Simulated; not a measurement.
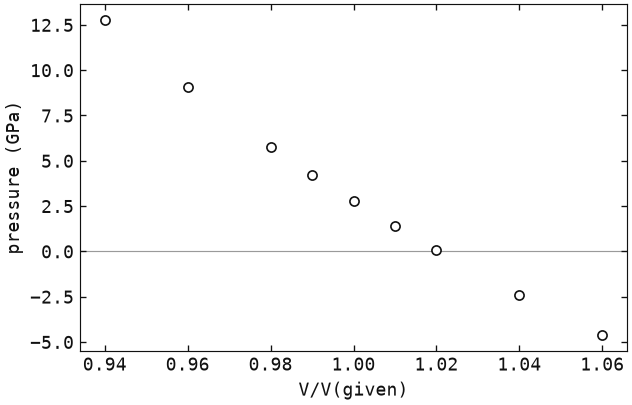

The picture above shows the pressure against V/V(given).

Computed with an electronic-structure code: periodic Kohn-Sham DFT of a crystal at fixed atoms, scaled to the stated factor times the given cell; pressure positive in compression, energy less spherical unpolarised free atoms. Level: PBE.

### For which of these solids was it computed?
A. BAs, F-43m (No. 216), 13.6 Å³/atom
B. CdS, F-43m (No. 216), 25.5 Å³/atom
C. GaP, F-43m (No. 216), 20.2 Å³/atom

A, BAs: pressure from −4.6 GPa to 12.8 GPa. The others give: CdS, pressure from −0.948 GPa to 5.331 GPa; GaP, pressure from −2.0 GPa to 8.7 GPa.

Run times: 17 timed runs behind this took 1.8 to 21 s of wall time each (median 4.1 s), on one thread of various Arm Neoverse and Intel Xeon processors. Shared hosts; development build.
